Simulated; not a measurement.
Consider BaGe2.

The calculation's input:

```
crystal:
  lattice:
    - [4.7179777883, 0.0, 0.0]
    - [0.0, 4.7179777883, 0.0]
    - [0.0, 0.0, 14.6101699334]
  atoms:
    - { symbol: Ba, position: [0.0, 0.0, 0.0] }
    - { symbol: Ba, position: [0.0, 0.5, 0.25] }
    - { symbol: Ba, position: [0.5, 0.5, 0.5] }
    - { symbol: Ba, position: [0.5, 0.0, 0.75] }
    - { symbol: Ge, position: [0.0, 0.0, 0.4161830706] }
    - { symbol: Ge, position: [0.5, 0.0, 0.1661830706] }
    - { symbol: Ge, position: [0.5, 0.0, 0.3338169294] }
    - { symbol: Ge, position: [0.5, 0.5, 0.0838169294] }
    - { symbol: Ge, position: [0.5, 0.5, 0.9161830706] }
    - { symbol: Ge, position: [0.0, 0.5, 0.6661830706] }
    - { symbol: Ge, position: [0.0, 0.5, 0.8338169294] }
    - { symbol: Ge, position: [0.0, 0.0, 0.5838169294] }
basis:
  ecutwfc: 420
kpoints:
  mp_grid: { grid: [8, 8, 4] }
hamiltonian:
  xc: pbesol
scf:
  occupations: { method: gaussian, width: 0.1 }
output:
  forces: true
  stress: true
  eigenvalues: true
  write_density: true
  write_potential: true
  elf: true
  volumetric_format: npy
```

Run with:

```sh
dft run input.yaml --threads 1 --pin off --max-ram 2560MiB --backend cpu --events-out ev --progress --plain --runs-dir out
```

Below, planes, directions and counts refer to the conventional cell (a = 4.72 Å, b = 4.72 Å, c = 14.61 Å, α = 90.00°, β = 90.00°, γ = 90.00°).

Space group I4₁/amd.

Method: DFT PBEsol, scalar-relativistic, plane waves, PAW.

> Predict the valence pseudo-density and electron localisation function between the atoms.

Ge–Ge (2.45 Å): the density is about 0.48 e/Å³ at the midpoint; the ELF peaks at about 0.60 between the atoms.
Ba–Ge (3.39 Å): the density is about 0.12 e/Å³ at the midpoint; the ELF peaks at about 0.60 in the valence shell of Ge, 1.2 Å from its nucleus, and drops to about 0.10 between the two atoms: no localised pair shows between them.
Ge–Ge (2.65 Å): the density is about 0.33 e/Å³ at the midpoint; the ELF reaches about 0.55 near the midpoint.

> Does the calculation make it a metal, or give it a gap?

It has no gap at the Fermi level in this calculation.

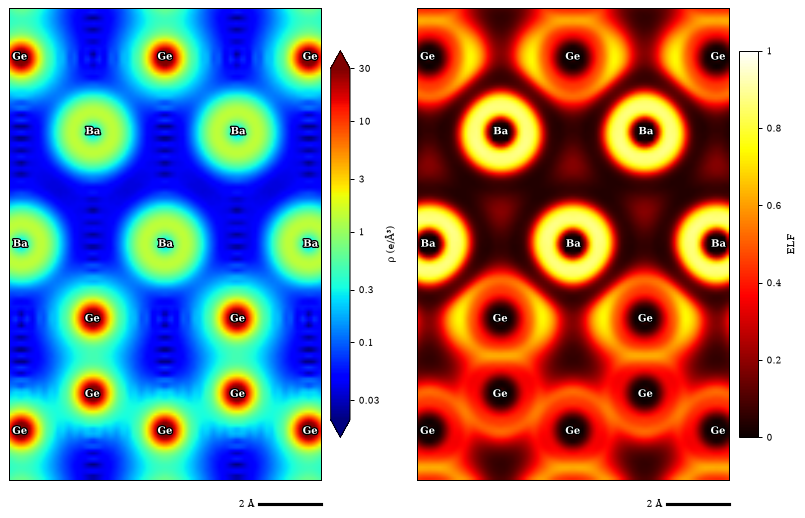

Computed valence pseudo-density and electron localisation function on the (010) plane of the conventional cell, in this order. 

Core electrons are frozen (PAW), and the valence fields are smoothed inside the atomic spheres.

A run of the PBEsol single point behind this (12 atoms in its input) took 92 s (wall time) on one thread of Arm Neoverse V2, with a peak memory of 1.1 GiB. The host was shared, so the time is rough. The program was a development build.
